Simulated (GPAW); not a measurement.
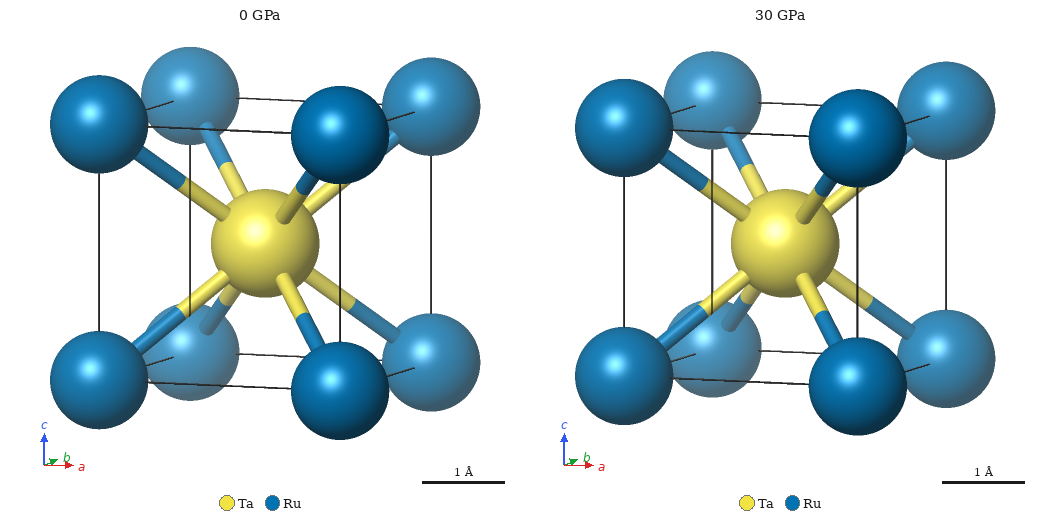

TaRu, caesium chloride (CsCl, B2) type, space group Pm-3m (No. 221), relaxed (cell and atoms) under a series of hydrostatic pressures; the conventional cell is drawn at the lowest and the highest, to one scale (sticks follow a distance rule). The start was a structure as deposited in the Crystallography Open Database.

Alike in all runs: GPAW 26.7.0; functional PBEsol; potentials PAW data sets generated in the run's folder for this functional; cutoff 600 eV; k mesh 8 × 8 × 8 on the run's cell of 2 atoms; occupations fermi-dirac, width 0.05 eV; no spin polarisation; no spin-orbit coupling.

| pressure (GPa) | volume (Å³/atom) | a (Å) |
| --- | --- | --- |
| 0.0 | 15.507 | 3.142 |
| 2.0 | 15.395 | 3.134 |
| 5.0 | 15.234 | 3.123 |
| 10.0 | ? | ? |
| 19.9 | 14.539 | 3.075 |
| 29.9 | 14.151 | 3.047 |

### Fit a third-order Birch-Murnaghan equation to the rows given and use it to fill in the volume that is left out.

The fit gives V0 = 15.51 Å³/atom, B0 = 271 GPa and B0′ = 4.1, which puts the volume at 10.0 GPa at 14.98 Å³/atom. The run gave volume 14.984 Å³/atom; a 3.106 Å.

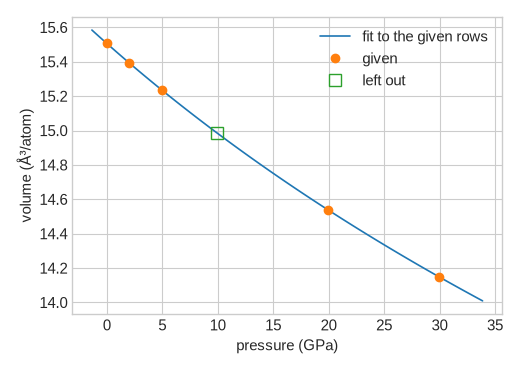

Volume against pressure, with the fit. The structure was kept in its own symmetry, so a change to another phase within this range wouldn't be seen.

Caveat: later steps reuse the first step's grids; spin-orbit coupling is left out, which matters for Ta, if less for volumes and forces than for levels.

Run times: 6 timed runs behind this (PBEsol cell relaxation; inputs of 2 atoms) took 70 to 79 s of wall time each (median 72 s), on one thread of Intel Xeon Platinum 8375C (Ice Lake). The hosts were shared with other jobs.
